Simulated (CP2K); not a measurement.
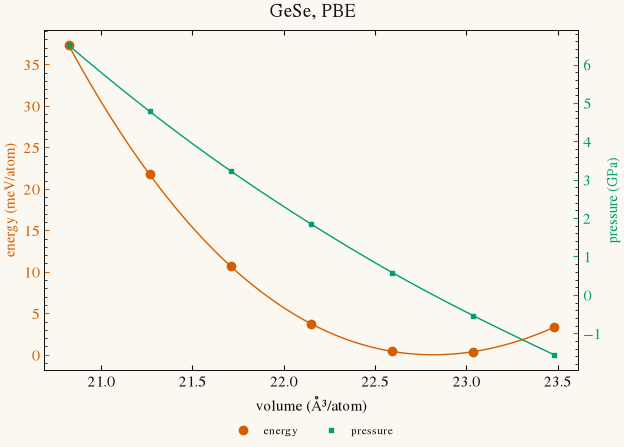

The figure shows the energy and pressure against volume for GeSe, space group Fm-3m (No. 225).

Structure:
```
CELL_PARAMETERS angstrom
3.97175 0.00000 0.00000
1.98588 3.43964 0.00000
1.98588 1.14655 3.24292
ATOMIC_POSITIONS crystal
Se 0.50000 0.50000 0.50000
Ge 0.00000 0.00000 0.00000
```

How it was computed, with CP2K 2026.2: DFT in Gaussian orbitals with a plane-wave density, no spin polarisation; energies at scaled volumes of the given cell, shape and fractions fixed, counted from the fit's minimum, third-order Birch-Murnaghan fit. Level: PBE.

k mesh 8×8×8; occupations Fermi–Dirac; smearing width 0.05 eV; potentials GTH PBE with UZH TZVP basis; density cutoff 6123 eV; program settings ngrids 5, basis sets Se TZVP-MOLOPT-PBE-GTH-q6, basis sets Ge TZVP-MOLOPT-PBE-GTH-q4, cutoff ry 450 Ry, rel cutoff ry 60 Ry.

What equilibrium volume and bulk modulus follow from the curve?

Answer. A third-order Birch–Murnaghan fit gives V0 = 22.82 Å³/atom, B0 = 58 GPa and B′ = 4.4.

What does the pressure do across the range?

Answer. It falls from 6.50 GPa at volume 20.82 Å³/atom to −1.56 GPa at 23.48 Å³/atom, and changes sign near 22.82 Å³/atom.

The computed values:

| volume (Å³/atom) | energy (meV/atom) | pressure (GPa) |
| --- | --- | --- |
| 20.82 | 37.29 | 6.50 |
| 21.27 | 21.73 | 4.78 |
| 21.71 | 10.69 | 3.23 |
| 22.15 | 3.72 | 1.84 |
| 22.59 | 0.40 | 0.58 |
| 23.04 | 0.37 | −0.54 |
| 23.48 | 3.31 | −1.56 |

Timing: the PBE equation of state behind this (2 atoms in its input) took 1.7 min of wall time on one thread of Arm Neoverse V1. The host was shared with other jobs.
